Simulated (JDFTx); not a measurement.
**Re: 7 runs along one coordinate**

System: Re (1 atom in the cell).
Method: Kohn-Sham DFT of a periodic cell, PBE, PseudoDojo-SR-PBE-0.5-standard, no spin polarisation (JDFTx 1.7.0 (patched build)).

The 7 runs differ only in the geometry, by an even scaling of the cell at fixed fractional positions. The structure derives from an entry of the Crystallography Open Database.

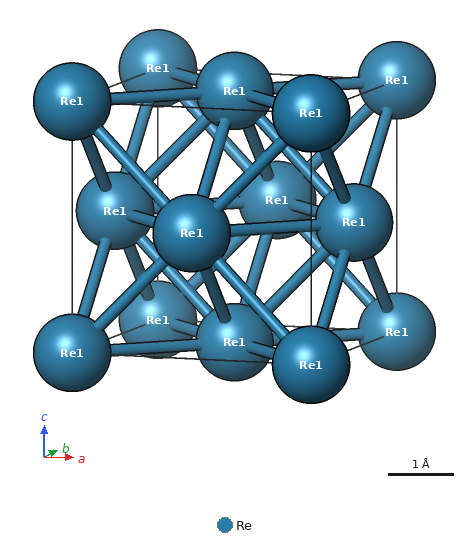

Figure 1. The structure of run 4 (ball-and-stick view of the cell 4 times as large as that of the calculation, set on its symmetry axes, seen slightly off an axis; atoms are numbered from 1 in the order of the input).

## Input of run 4
```
lattice \
    0.0000000000     3.7322090961     3.7322090961 \
    3.7322090961     0.0000000000     3.7322090961 \
    3.7322090961     3.7322090961     0.0000000000
coords-type Lattice
ion Re     0.0000000000     0.0000000000     0.0000000000 1

ion-species pseudo/Re.upf
elec-cutoff 36
elec-ex-corr gga-PBE
kpoint-folding 12 12 12
elec-smearing Fermi 0.0018374661
elec-n-bands 13
electronic-SCF nIterations 100 energyDiffThreshold 1e-08
electronic-minimize nIterations 30 energyDiffThreshold 1e-7
forces-output-coords Cartesian

dump-name run.$VAR
dump End Ecomponents EigStats BandEigs Kpoints Forces Stress ElecDensity Dtot KEdensity
```

Command:
```bash
jdftx -c 1 -i Re.in -o Re.out
```

Run 6 differs from it as follows:
```diff
-    0.0000000000     3.7322090961     3.7322090961 \
-    3.7322090961     0.0000000000     3.7322090961 \
-    3.7322090961     3.7322090961     0.0000000000
+    0.0000000000     3.7813227427     3.7813227427 \
+    3.7813227427     0.0000000000     3.7813227427 \
+    3.7813227427     3.7813227427     0.0000000000
```

## Results, with one run withheld

```csv
run,volume per atom (Å³),"free energy per atom, from the lowest run given (meV)",pressure (GPa)
1,14.483,20.85,13.76
2,14.791,2.66,5.21
3,15.099,0.00,−2.42
4,15.407,11.24,−9.24
5,15.716,34.88,−15.33
6,16.024,?,?
7,16.332,114.22,−25.61
```

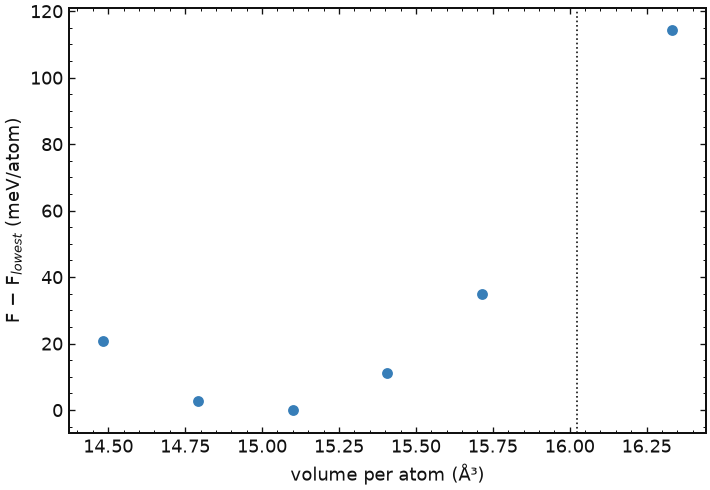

Figure 2. Free energy per atom of the runs given; the dotted line marks run 6.

What should run 6 give?

A cubic polynomial in V^(−2/3) (the Birch–Murnaghan form), fitted to the 6 runs given, misses them by at most 0.03 meV per atom. With x = V^(−2/3) − 0.16237 Å⁻², it reads F = 5.1777 − 5767.5 x + 1.4047e+06 x² + 2.0546e+06 x³ (meV per atom). At run 6 it gives 69.61 meV per atom, and the run itself gives 69.61. The slope of the fit gives a pressure −dF/dV of −20.73 GPa there, and the run prints −20.77 GPa. The fit has its minimum at 15.000 Å³ per atom, where V d²F/dV² gives 364 GPa: the bulk modulus at this level, since symmetry fixes the shape and the positions.

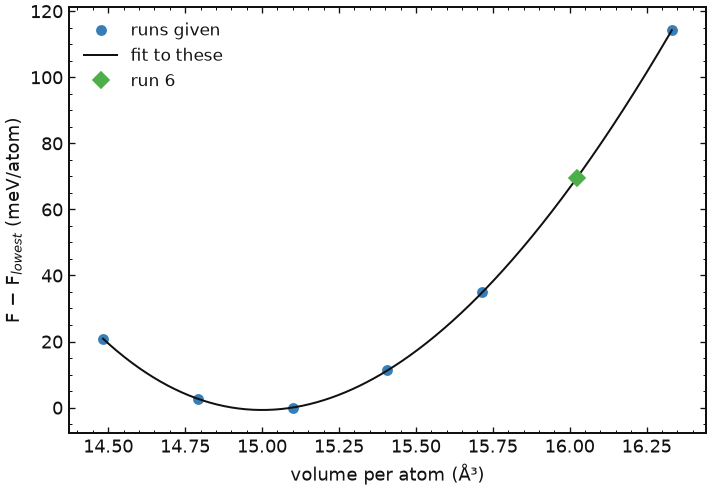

Figure 3. The fit and the withheld run.

## Some lines of the output (run 6)
```
[...]
unit cell volume = 108.134
     Etot =      -80.3335513417097644
        F =      -80.3337662648509934
	HOMO-LUMO gap: +0.002611
	Optical gap  : +0.021326 at state 19 ( [ +0.000000 +0.166667 +0.250000 ] spin 0 )
```

Notes: Spin–orbit coupling is left out, which matters for Re.

Cost: 7 timed runs behind this (PBE equation of state) needed 27 to 28 s of wall time each (median 27 s), on one thread of Arm Neoverse V1. The hosts were shared, so the times are rough.
